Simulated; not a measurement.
## Mending a single-point calculation on Al2Pt

System: Al2Pt (slab, 9 atoms in the cell).
Method of the first run: DFT PBE, scalar-relativistic, plane waves, PAW.

The structure derives from an entry of the Crystallography Open Database. Text and figures count atoms from 1; the logs count them from 0 in places.

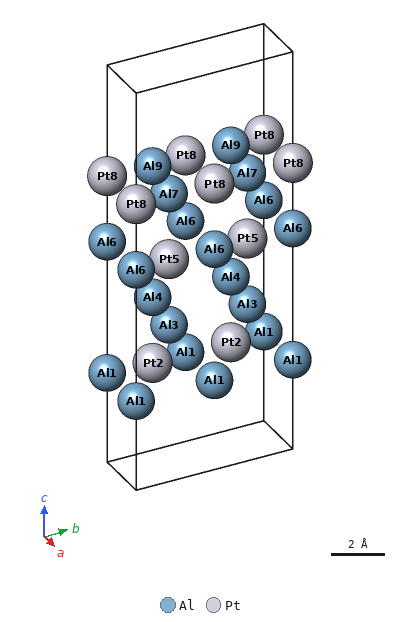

**Figure 1.** The input geometry (spheres-only view of the 1 × 2 repeat of the cell, with the vacuum cut short, seen slightly off an axis; atoms are numbered from 1 in the order of the input).

**The input, the first run**
```yaml
crystal:
  lattice:
    - [4.2047455503, 0.0, 0.0]
    - [-2.1023727751, 3.641416463, 0.0]
    - [0.0, 0.0, 23.5829009136]
  atoms:
    - { symbol: Al, position: [0.0, 0.0, 0.3180270327] }
    - { symbol: Pt, position: [0.6666666667, 0.3333333333, 0.3544216262] }
    - { symbol: Al, position: [0.3333333333, 0.6666666667, 0.3908162196] }
    - { symbol: Al, position: [0.6666666667, 0.3333333333, 0.4636054065] }
    - { symbol: Pt, position: [0.3333333333, 0.6666666667, 0.5] }
    - { symbol: Al, position: [0.0, 0.0, 0.5363945935] }
    - { symbol: Al, position: [0.3333333333, 0.6666666667, 0.6091837804] }
    - { symbol: Pt, position: [0.0, 0.0, 0.6455783738] }
    - { symbol: Al, position: [0.6666666667, 0.3333333333, 0.6819729673] }
basis:
  ecutwfc: 420
kpoints:
  mp_grid: { grid: [9, 9, 1] }
hamiltonian:
  xc: pbe
scf:
  occupations: { method: gaussian, width: 0.1 }
  max_iter: 81
output:
  forces: true
  stress: true
  eigenvalues: true
efield:
  axis: 3
  dipole_correction: true
  ramp_width: 0.04
  ramp_position: 0.632
```

Launched with:
```bash
dft run input.yaml --threads 2 --pin off --max-ram 4096MiB --backend cpu --events-out ev --progress --plain --runs-dir out
```

Hardware: 2 threads of Arm Neoverse V2, 24 GiB of memory available, shared host.

**Output (the first run)**
```
Engine: dft, aarch64-unknown-linux-gnu
Pseudopotentials: kind: paw
Pseudopotential: Al, paw, valence charge 3, recommended cutoff 420 eV (normal), Al.paw
Pseudopotential: Pt, paw, valence charge 18, recommended cutoff 420 eV (normal), Pt.paw
Functional definition: PBE
  parameter kappa = 0.804
  parameter beta = 0.06672455060314922
  exchange = pbe_x(kappa = kappa, mu = beta*pi^2/3)
  correlation = pbe_c(beta = beta)
Crystal: 9 atoms, lattice volume = 361.083 Å³
Basis set: ecut = 420 eV, 6949 PW (Γ), exchange–correlation on 60×60×320 points (8 copies of the dense FFT grid, shifted against one another)
Bands: 45, of which v1, the nominal top of the filled ones, is band 36 counted from 1 (35 counted from 0)
Symmetry: 6 space group operations
k-points: 12 of 81 (time reversal used)
Non-local potential: Al, projectors of the file, l = 0: 2, l = 1: 2, l = 2: 1
Non-local potential: Pt, projectors of the file, l = 0: 3, l = 1: 2, l = 2: 2, l = 3: 1
PAW form: soft (Blöchl's): semilocal exchange-correlation on the pseudo side does not see the compensation charge
PAW one-centre angular grid: Al, 110 points (default); XC on 64 Gauss nodes
PAW one-centre angular grid: Pt, 590 points (default); XC on 64 Gauss nodes
Initial density: superposition of atomic densities (neutral atoms: chi_scale 0, normalization atom), corrected by the library's trained network
Initial wavefunctions: pseudopotential atomic-orbital guess
Functional: x = pbe(κ = 0.804, μ = 0.2195149727645171), c = pbe(β = 0.06672455060314922)
Error: efield: ion 7 (Pt) at fractional coordinate 0.6456 along the field axis lies inside the sawtooth ramp with 2 of the planes that the density is read on at each end, [0.6195, 0.6845] — the ramp must sit in vacuum (an ion there feels the fictitious reversed slope); set or move the ramp (efield.ramp_position / ramp_width) or move the geometry
```

### Diagnose this run and give a change of the input that cures it.

The program refused the input: “efield: ion 7 (Pt) at fractional coordinate 0.6456 along the field axis lies inside the sawtooth ramp with 2 of the planes that the density is read on at each end, [0.6195, 0.6845] — the ramp must sit in vacuum (an ion there feels the fictitious reversed slope) …”

A run of the same system that converges differs from this input as follows (lines with − go, lines with + come):
```diff
-  mp_grid: { grid: [9, 9, 1] }
+  mp_grid: { grid: [1, 1, 1] }
-  max_iter: 81
-  ramp_position: 0.632
```

**Output, shortened to warnings, some set-up lines, iterations and results (the second run)**
```
Basis set: ecut = 420 eV, 6949 PW (Γ), exchange–correlation on 60×60×320 points (8 copies of the dense FFT grid, shifted against one another)
Symmetry: 6 space group operations
k-points: 1
Initial density: superposition of atomic densities (neutral atoms: chi_scale 0, normalization atom), corrected by the library's trained network
[...]
SCF iter   1: F=—  HF=-40785.363044 eV  |F-HF|=—  |Δ(HF+E_count)|=         —  Δρ=2.48e-2  dr2=6.03e0  ethr=1.77e-3  p=-0.000 e·Å  D=-1.97e-14 V/Å  ΔV_dip=0.00 eV  …
SCF iter   2: F=—  HF=-40784.017611 eV  |F-HF|=—  |Δ(HF+E_count)|=    1.35e0  Δρ=1.26e-2  dr2=1.25e0  ethr=1.77e-3  p=-0.000 e·Å  D=-9.41e-6 V/Å  ΔV_dip=0.00 eV  …
SCF iter   3: F=—  HF=-40783.829720 eV  |F-HF|=—  |Δ(HF+E_count)|=   1.88e-1  Δρ=8.78e-3  dr2=3.18e-1  ethr=1.74e-3  p=0.000 e·Å  D=1.27e-5 V/Å  ΔV_dip=-0.00 eV  …
SCF iter   4: F=—  HF=-40783.866096 eV  |F-HF|=—  |Δ(HF+E_count)|=   3.64e-2  Δρ=5.81e-3  dr2=1.80e-1  ethr=4.42e-4  p=-0.000 e·Å  D=-1.16e-6 V/Å  ΔV_dip=0.00 eV  …
SCF iter   5: F=—  HF=-40783.865205 eV  |F-HF|=—  |Δ(HF+E_count)|=   8.90e-4  Δρ=4.40e-3  dr2=1.06e-1  ethr=2.50e-4  p=-0.000 e·Å  D=-4.48e-6 V/Å  ΔV_dip=0.00 eV  …
[... 8 lines ...]
SCF iter  14: F=—  HF=-40783.869305 eV  |F-HF|=—  |Δ(HF+E_count)|=   4.68e-7  Δρ=1.56e-5  dr2=1.22e-6  ethr=1.71e-8  p=-0.000 e·Å  D=-2.79e-6 V/Å  ΔV_dip=0.00 eV  …
SCF iter  15: F=—  HF=-40783.869306 eV  |F-HF|=—  |Δ(HF+E_count)|=   6.65e-7  Δρ=1.24e-5  dr2=1.06e-6  ethr=1.69e-9  p=0.000 e·Å  D=2.96e-6 V/Å  ΔV_dip=-0.00 eV  …
SCF iter  16: F=—  HF=-40783.869306 eV  |F-HF|=—  |Δ(HF+E_count)|=   1.11e-7  Δρ=5.46e-6  dr2=2.42e-7  ethr=1.48e-9  p=-0.000 e·Å  D=-1.67e-7 V/Å  ΔV_dip=0.00 eV  …
SCF iter  17: F=-40783.869306 eV  HF=-40783.869306 eV  |F-HF|=3.98e-8  |Δ(HF+E_count)|=   1.03e-8  Δρ=3.21e-6  dr2=7.12e-8  ethr=1.39e-10  p=-0.000 e·Å  D=-2.65e-7 V/Å  …
SCF 1 converged in 17 iterations: F = -40783.869306 eV  dr2 = 7.12e-8
SCF converged after 17 iterations
Free energy (F): -40783.869306 eV
Harris-Foulkes:  -40783.869306 eV  (|F-HF|=3.98e-8)
Internal energy: -40783.756468 eV  (E = F + TS)
E sigma→0 (E₀):  -40783.812887 eV
Entropy (-TS):   -0.112838 eV (-12.538 meV/atom)
Fermi energy:    4.065481 eV
Dipole field:    D = -0.000021 V/Å  (p = -0.000042 e·Å, saw-weighted, corrected)
Work function:   Φ+ = 3.6223 eV   Φ− = 3.6218 eV
Levels:          The Fermi level and band energies are counted from a zero that moves with the ramp; work functions are not
--- Per-component energies (eV) ---
  E_band       = -1621.300071
  E_kinetic    = 2062.947398
  E_local      = -48303.833688  (includes V_loc(G=0)·N_el)
  E_nonlocal   = 644.885424
  E_hartree    = 22968.705306
  E_xc         = -1022.931286
  E_vxc        = -1081.234178  (∫ρ·V_xc dr)
  E_paw        = -31161.599543  (= ΣΔE_a)
  E_vpaw       = -881.438175  (= ΣTr[D̂ρ^β])
  E_aug_tail   = 0.000573  (compensation charges beyond the density's cutoff)
  E_efield     = 0.000000  (sawtooth field / dipole correction)
  E_vefield    = 0.000000  (∫n·V_field dr)
  E_ewald      = 14028.069348
  E_smearing   = -0.112838  (= −TS)
  E_closure    = 0.000000  (closes the sum)
  Σ components = -40783.869306   (vs F -40783.869306, Δ=0.00e0)
--- Forces (eV/Å), atoms counted from 1 ---
  atom   1  Al    -0.00000000     0.00000000    -2.76350566
  atom   2  Pt    -0.00000000     0.00000000    -0.21451046
  atom   3  Al     0.00000000    -0.00000000     3.90248814
  atom   4  Al    -0.00000000     0.00000000    -3.48743209
  atom   5  Pt     0.00000000    -0.00000000     0.00000215
  atom   6  Al     0.00000000    -0.00000000     3.48742305
  atom   7  Al    -0.00000000     0.00000000    -3.90249732
  atom   8  Pt     0.00000000    -0.00000000     0.21453214
  atom   9  Al     0.00000000    -0.00000000     2.76351552
  max |Σ_I F_I| component: 1.55e-5 eV/Å
--- Stress (GPa, compression-positive) ---
       -1.853913       0.000000       0.000000
       -0.000000      -1.853913      -0.000000
        0.000000      -0.000000       4.920237
  P = ⅓ Tr σ = 0.4041 GPa (4.041 kbar)
```

**The two runs side by side**

| quantity | the first run | the second run |
| --- | --- | --- |
| outcome | refused | converged |
| free energy per atom (eV) | – | −4531.5410 |
| gap on the mesh (eV) | – | 0.00 |
| work function (eV) | – | 3.62 |
| largest force (eV/Å) | – | 3.902 |
| SCF iterations | – | 17 |
| irreducible k-points | – | 1 |
| plane waves at Γ | – | 6949 |

Notes on the second run: Spin–orbit coupling is left out, which matters for Pt. The k-point mesh may be coarse for a cell of this size, so the results may not be converged.
